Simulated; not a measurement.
# Geometry relaxation of MgO (part 1 of 2)

- system: MgO (2 atoms in the cell)
- method: DFT PBE, scalar-relativistic, plane waves, PAW, no spin polarisation

The structure derives from a Materials Project entry. Figures and captions count atoms from 1; the log counts them from 0 in places.

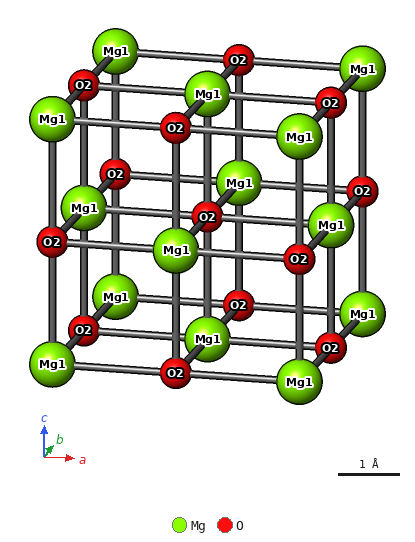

Fig. 1: The input geometry (ball-and-stick view of the cell 4 times as large as that of the calculation, set on its symmetry axes, seen slightly off an axis; atoms are numbered from 1 in the order of the input). Near neighbours in the crystal (not all of them lie inside the picture): Mg has 6 O at 2.10 Å; O has 6 Mg at 2.10 Å.

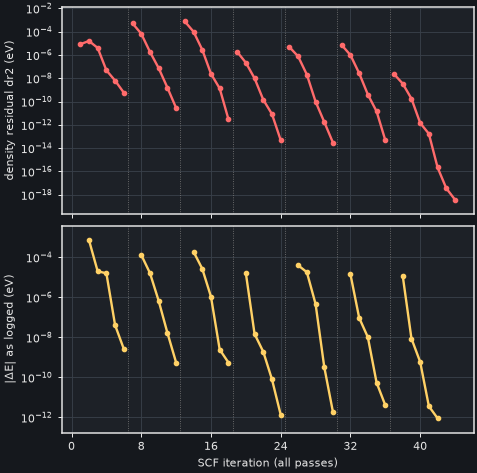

Fig. 2: Convergence of the self-consistent field: density residual dr2 and size of the energy change against the SCF iteration. The dotted lines part the SCF passes of the relaxation: geometry steps, rejected trials and re-solves on a re-selected basis. The 7 passes take 6 to 8 iterations each, 44 in all.

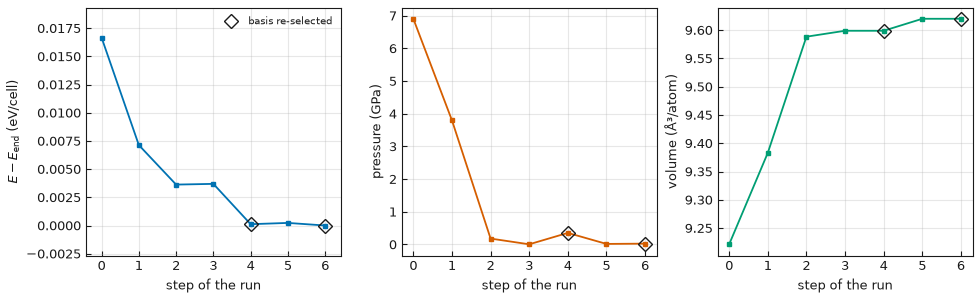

Fig. 3: Progress of the relaxation, step by step (the first geometry is step 0 here and step 1 in the log).

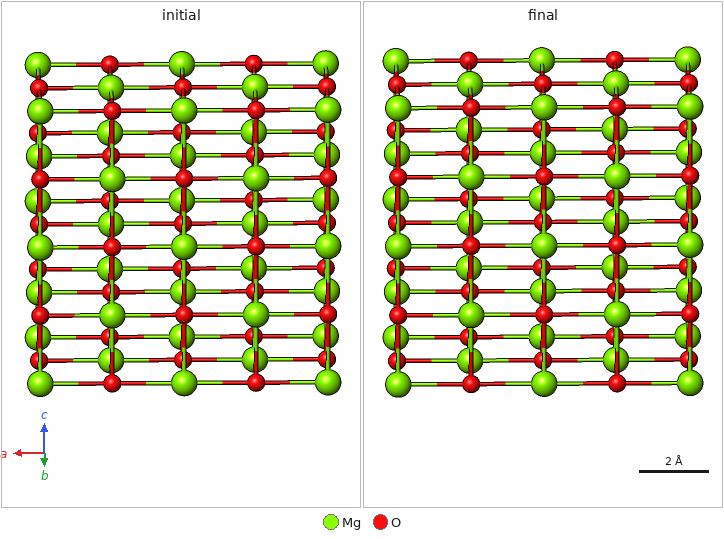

Fig. 4: Before (left) and after (right) the relaxation, at one scale (ball-and-stick view of the cell 4 times as large as that of the calculation, set on its symmetry axes, repeated 2 × 1 × 2, seen at an oblique angle). The atoms keep their places relative to the cell (all moves are under 0.005 Å). The volume changes by +4.3 %, with a = b = c 4.194 → 4.254 Å (+1.4 %). Among the contacts that change: Mg1–O2 2.097 → 2.127 Å. The space group stays Fm-3m (No. 225). The energy falls by 16.4 meV per cell of the calculation in 4 geometry steps. All forces vanish by symmetry, so only the cell relaxes. Pressure: 6.91 GPa at the start and 0.03 GPa at the end. The energy change given includes the shifts at the re-selections in mid-walk, which come without any move. A last SCF at the same geometry on a re-selected plane-wave basis shifts the energy by −0.2 meV per cell of the calculation. (Atoms are counted from 1 in the order of the input.)

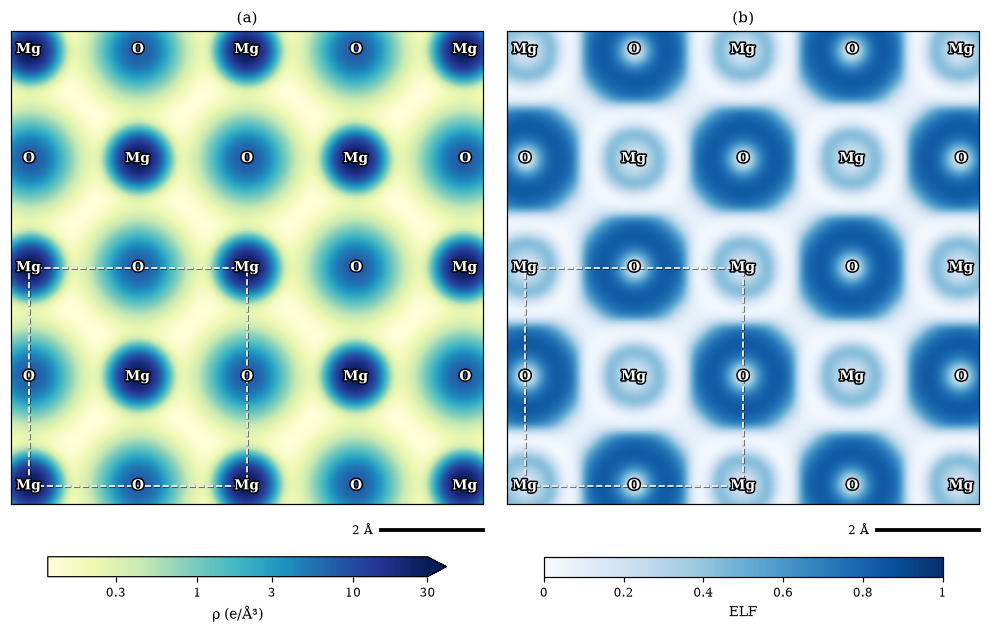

Fig. 5: (a) valence charge density (pseudo); (b) ELF on the (100) plane of the conventional cell. Atoms in the plane: Mg and O. Away from the nuclei the density in this plane falls to 0.11 e/Å³ at its lowest. The plotted fields are those of the smooth pseudo-waves, so they aren't physical inside the PAW spheres.

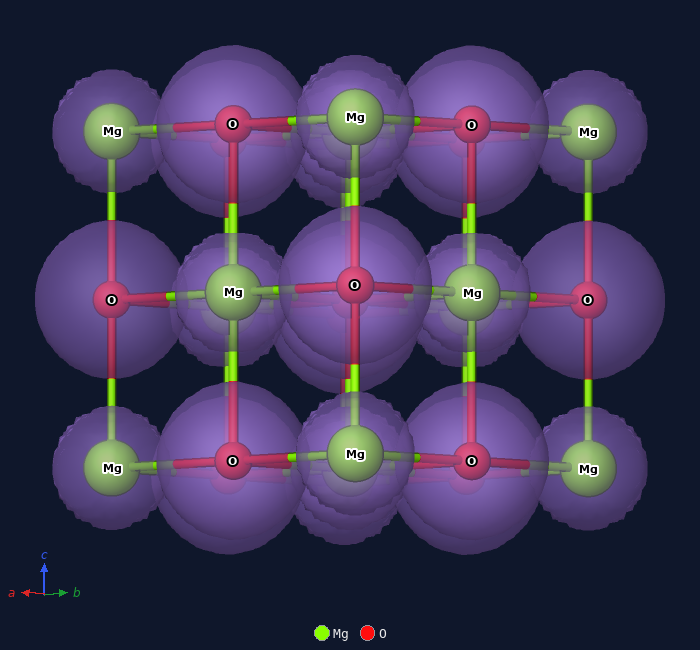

Fig. 6: Isosurface of the valence electron density at 0.4 e/Å³ (purple), seen at an oblique angle. Sticks mark near contacts. The outline is the cell set on symmetry axes. At this value the density breaks into separate islands; it holds about 85 % of the electrons treated as valence (semicore included). It is pinched off along the Mg–O (2.13 Å) contacts. On the grid the lowest density along these lines, outside the cores, is 0.27 e/Å³ (Mg–O, 2.13 Å).

The input that produced these results follows, with the program's output.

Input file:
```yaml
crystal:
  lattice:
    - [0.0, 2.0970013927, 2.0970013927]
    - [2.0970013927, 0.0, 2.0970013927]
    - [2.0970013927, 2.0970013927, 0.0]
  atoms:
    - { symbol: Mg, position: [0.0, 0.0, 0.0] }
    - { symbol: O, position: [0.5, 0.5, 0.5] }
basis:
  ecutwfc: 420
kpoints:
  mp_grid: { grid: [10, 10, 10] }
hamiltonian:
  xc: pbe
scf:
  occupations: { method: gaussian, width: 0.02 }
output:
  forces: true
  stress: true
  eigenvalues: true
  write_density: true
  write_potential: true
  elf: true
  volumetric_format: npy
relax:
  adjacent_minimum: "off"
  f_tol: 0.005
  max_steps: 80
  cell: { stress_tol: 0.05 }
```

Command:
```bash
dft run input.yaml --threads 8 --pin off --max-ram 16384MiB --backend cpu --events-out ev --progress --plain --runs-dir out
```

Log:
```
Engine: dft, aarch64-unknown-linux-gnu
Pseudopotentials: kind: paw
Pseudopotential: Mg, paw, valence charge 10, recommended cutoff 420 eV (normal), Mg.paw
Pseudopotential: O, paw, valence charge 6, recommended cutoff 420 eV (normal), O.paw
Functional definition: PBE
  parameter kappa = 0.804
  parameter beta = 0.06672455060314922
  exchange = pbe_x(kappa = kappa, mu = beta*pi^2/3)
  correlation = pbe_c(beta = beta)
Crystal: 2 atoms, lattice volume = 18.443 Å³
Basis set: ecut = 420 eV, 339 PW (Γ), exchange–correlation on 40×40×40 points (8 copies of the dense FFT grid, shifted against one another)
Bands: 12, of which v1, the nominal top of the filled ones, is band 8 counted from 1 (7 counted from 0)
Symmetry: 48 space group operations
Space group: Fm-3m (ITA 225), of the structure as read, at distance tolerance 2.6e-5 Å
k-points: 47 of 1000
Non-local potential: Mg, projectors of the file, l = 0: 3, l = 1: 2, l = 2: 1
Non-local potential: O, projectors of the file, l = 0: 2, l = 1: 2, l = 2: 1
PAW form: soft (Blöchl's): semilocal exchange-correlation on the pseudo side does not see the compensation charge
PAW one-centre angular grid: Mg, 110 points (default); XC on 64 Gauss nodes
PAW one-centre angular grid: O, 110 points (default); XC on 64 Gauss nodes
Initial density: superposition of atomic densities (neutral atoms: chi_scale 0, normalization atom), corrected by the library's trained network
Initial wavefunctions: pseudopotential atomic-orbital guess
Functional: x = pbe(κ = 0.804, μ = 0.2195149727645171), c = pbe(β = 0.06672455060314922)
SCF iter   1: F=—  HF=-2494.121530 eV  |F-HF|=—  |Δ(HF+E_count)|=         —  Δρ=5.84e-4  dr2=8.32e-6  ethr=1.77e-3  ⟨swp⟩=6.0  Hψ=3327  notcnv=0
preconditioner: auto → none  [insulator: Δε(μ)=4.867 eV  Ē_g=18.689 eV  σ=0.020 eV  W_gap=1.00  n_scr=8 (ndim 8)  ℏωp=24.5 eV  f_vac=0.000  D(μ)=0.00/eV (n_scr^D=0)  ε∞_Penn≈2.7]
SCF iter   2: F=—  HF=-2494.122261 eV  |F-HF|=—  |Δ(HF+E_count)|=   7.31e-4  Δρ=4.27e-4  dr2=1.60e-5  ethr=5.20e-8  ⟨swp⟩=3.7  Hψ=1713  notcnv=0
SCF iter   3: F=—  HF=-2494.122281 eV  |F-HF|=—  |Δ(HF+E_count)|=   2.02e-5  Δρ=2.31e-4  dr2=4.05e-6  ethr=5.20e-8  ⟨swp⟩=2.9  Hψ=909  notcnv=0
iter 4 did not close the SCF: its close was put off for the readings that it lacked (scf_convergence_deferred on its scf_iter line)
SCF iter   4: F=-2494.122297 eV  HF=-2494.122297 eV  |F-HF|=1.02e-8  |Δ(HF+E_count)|=   1.60e-5  Δρ=2.84e-5  dr2=4.85e-8  ethr=2.53e-8  ⟨swp⟩=2.2  Hψ=860  notcnv=0
iter 5 did not close the SCF: its close was put off for the readings that it lacked (scf_convergence_deferred on its scf_iter line)
SCF iter   5: F=-2494.122297 eV  HF=-2494.122297 eV  |F-HF|=6.91e-9  |Δ(HF+E_count)|=   4.08e-8  Δρ=7.75e-6  dr2=6.28e-9  ethr=3.03e-10  ⟨swp⟩=2.0  Hψ=917  notcnv=0
SCF iter   6: F=-2494.122297 eV  HF=-2494.122297 eV  |F-HF|=8.64e-10  |Δ(HF+E_count)|=   2.65e-9  Δρ=2.62e-6  dr2=5.86e-10  ethr=3.92e-11  ⟨swp⟩=4.6  Hψ=2784  notcnv=0
SCF 1 converged in 6 iterations: F = -2494.122297 eV  dr2 = 5.86e-10
  greatest PAW one-centre occupation: 1.000 electrons in one spin orbital (limit 2), on the Mg atom at site 0 (counted from 0), in its partial waves of l = 0
relax step   1: F+E_penalty+E_count = -2494.12229694 eV  Δ(F+E_penalty+E_count) = +0.000e0 eV  max|allowed force component| = 1.277e-29 eV/Å  Δτ_max = 0.0000 Å  P = +6.906 GPa  Ω = 18.443 Å³  (6 SCF iters, dr2 threshold 1.00e-7 eV, accepted)
Crystal: 2 atoms, lattice volume = 18.766 Å³
Initial density: handed on by an earlier stage of this run
Initial wavefunctions: those handed on with the density
iter 1 solved again at ethr=3.51e-6 eV; its pass at ethr=3.10e-3 eV (dr2=5.62e-4 eV) is discarded
SCF iter   1: F=—  HF=-2494.131983 eV  |F-HF|=—  |Δ(HF+E_count)|=         —  Δρ=1.88e-3  dr2=5.16e-4  ethr=3.51e-6  ⟨swp⟩=2.1  Hψ=4001  notcnv=0
preconditioner: auto → none  [insulator: Δε(μ)=4.693 eV  Ē_g=18.483 eV  σ=0.020 eV  W_gap=1.00  n_scr=8 (ndim 8)  ℏωp=24.2 eV  f_vac=0.000  D(μ)=0.00/eV (n_scr^D=0)  ε∞_Penn≈2.7]
SCF iter   2: F=—  HF=-2494.131850 eV  |F-HF|=—  |Δ(HF+E_count)|=   1.33e-4  Δρ=6.44e-4  dr2=6.69e-5  ethr=3.22e-6  ⟨swp⟩=2.4  Hψ=725  notcnv=0
SCF iter   3: F=—  HF=-2494.131834 eV  |F-HF|=—  |Δ(HF+E_count)|=   1.64e-5  Δρ=1.18e-4  dr2=1.85e-6  ethr=4.18e-7  ⟨swp⟩=2.0  Hψ=749  notcnv=0
iter 4 did not close the SCF: its close was put off for the readings that it lacked (scf_convergence_deferred on its scf_iter line)
SCF iter   4: F=-2494.131834 eV  HF=-2494.131834 eV  |F-HF|=5.35e-8  |Δ(HF+E_count)|=   6.70e-7  Δρ=2.04e-5  dr2=7.39e-8  ethr=1.16e-8  ⟨swp⟩=2.6  Hψ=883  notcnv=0
iter 5 did not close the SCF: its close was put off for the readings that it lacked (scf_convergence_deferred on its scf_iter line)
SCF iter   5: F=-2494.131834 eV  HF=-2494.131834 eV  |F-HF|=8.50e-10  |Δ(HF+E_count)|=   1.70e-8  Δρ=3.68e-6  dr2=1.58e-9  ethr=4.62e-10  ⟨swp⟩=2.0  Hψ=891  notcnv=0
SCF iter   6: F=-2494.131834 eV  HF=-2494.131834 eV  |F-HF|=4.18e-11  |Δ(HF+E_count)|=  5.57e-10  Δρ=7.03e-7  dr2=2.84e-11  ethr=9.87e-12  ⟨swp⟩=4.6  Hψ=2854  notcnv=0
SCF 2 converged in 6 iterations: F = -2494.131834 eV  dr2 = 2.84e-11
relax step   2: F+E_penalty+E_count = -2494.13183419 eV  Δ(F+E_penalty+E_count) = -9.537e-3 eV  max|allowed force component| = 3.103e-29 eV/Å  Δτ_max = 0.0000 Å  P = +3.798 GPa  Ω = 18.766 Å³  energy of the carried Pulay correction = -1.219e-3 eV  (6 SCF iters, dr2 threshold 2.00e-7 eV, accepted)
Crystal: 2 atoms, lattice volume = 19.177 Å³
iter 1 solved again at ethr=4.90e-6 eV; its pass at ethr=3.10e-3 eV (dr2=7.85e-4 eV) is discarded
SCF iter   1: F=—  HF=-2494.135557 eV  |F-HF|=—  |Δ(HF+E_count)|=         —  Δρ=2.24e-3  dr2=7.50e-4  ethr=4.90e-6  ⟨swp⟩=1.0  Hψ=4081  notcnv=0
preconditioner: auto → none  [insulator: Δε(μ)=4.487 eV  Ē_g=18.235 eV  σ=0.020 eV  W_gap=1.00  n_scr=8 (ndim 8)  ℏωp=24.0 eV  f_vac=0.000  D(μ)=0.00/eV (n_scr^D=0)  ε∞_Penn≈2.7]
SCF iter   2: F=—  HF=-2494.135365 eV  |F-HF|=—  |Δ(HF+E_count)|=   1.91e-4  Δρ=7.75e-4  dr2=9.96e-5  ethr=4.69e-6  ⟨swp⟩=2.5  Hψ=750  notcnv=0
SCF iter   3: F=—  HF=-2494.135338 eV  |F-HF|=—  |Δ(HF+E_count)|=   2.70e-5  Δρ=1.45e-4  dr2=2.82e-6  ethr=6.22e-7  ⟨swp⟩=2.0  Hψ=748  notcnv=0
iter 4 did not close the SCF: its close was put off for the readings that it lacked (scf_convergence_deferred on its scf_iter line)
SCF iter   4: F=-2494.135339 eV  HF=-2494.135339 eV  |F-HF|=1.15e-8  |Δ(HF+E_count)|=   1.08e-6  Δρ=1.07e-5  dr2=2.44e-8  ethr=1.76e-8  ⟨swp⟩=2.0  Hψ=752  notcnv=0
iter 5 did not close the SCF: its close was put off for the readings that it lacked (scf_convergence_deferred on its scf_iter line)
SCF iter   5: F=-2494.135339 eV  HF=-2494.135339 eV  |F-HF|=1.28e-9  |Δ(HF+E_count)|=   2.47e-9  Δρ=3.87e-6  dr2=1.34e-9  ethr=1.52e-10  ⟨swp⟩=2.6  Hψ=880  notcnv=0
SCF iter   6: F=-2494.135339 eV  HF=-2494.135339 eV  |F-HF|=5.91e-12  |Δ(HF+E_count)|=  5.57e-10  Δρ=2.28e-7  dr2=3.12e-12  ethr=8.39e-12  ⟨swp⟩=4.1  Hψ=2656  notcnv=0
SCF 3 converged in 6 iterations: F = -2494.135339 eV  dr2 = 3.12e-12
relax step   3: F+E_penalty+E_count = -2494.13533938 eV  Δ(F+E_penalty+E_count) = -3.505e-3 eV  max|allowed force component| = 3.320e-30 eV/Å  Δτ_max = 0.0000 Å  P = +0.180 GPa  Ω = 19.177 Å³  energy of the carried Pulay correction = -2.738e-3 eV  (6 SCF iters, dr2 threshold 2.00e-7 eV, accepted)
Crystal: 2 atoms, lattice volume = 19.198 Å³
iter 1 solved again at ethr=1.21e-8 eV; its pass at ethr=3.10e-3 eV (dr2=1.94e-6 eV) is discarded
```

Timing: the PBE cell relaxation behind this (2 atoms in its input) took 1.4 s on 8 threads of Arm Neoverse V2, with a peak memory of 0.29 GiB. The host was shared, and the program was a development build.
